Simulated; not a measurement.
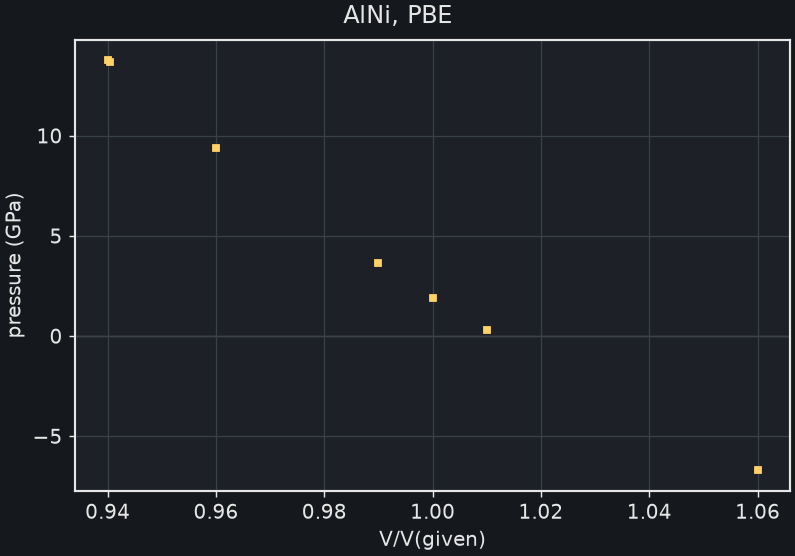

Plotted: pressure against V/V(given) for AlNi, space group Pm-3m (No. 221).

The given structure:
```
Al Ni
1.0
     2.88100    0.00000    0.00000
     0.00000    2.88100    0.00000
     0.00000    0.00000    2.88100
Al Ni
1 1
Direct
  0.00000 0.00000 0.00000
  0.50000 0.50000 0.50000
```

Computed with an electronic-structure code: periodic Kohn-Sham DFT of a crystal at fixed atoms, scaled to the stated factor times the given cell; pressure positive in compression. Level: PBE, collinear spin. The state reached is without moments.

method all-electron PAW; relativity scalar; k mesh 13×13×13; occupations Fermi–Dirac; smearing width 0.05 eV; nucleus Gaussian.

V(given) is 11.96 Å³/atom.

The points at V/V(given) 0.9800, 1.0200 and 1.0400 are left out of the plot. What values does the calculation give there?

```
V/V(given)  pressure (GPa)
    0.9800             5.5
    1.0200            -1.3
    1.0400            -4.1
```

Limits of the calculation: the moment on Ni can depend on the start.

Timing: 10 timed runs behind this (inputs of 2 atoms) needed 21 to 30 s of wall time each (median 23 s), on one thread of Intel Xeon Platinum 8488C (Sapphire Rapids). The hosts were shared with other jobs. The program was a development build.
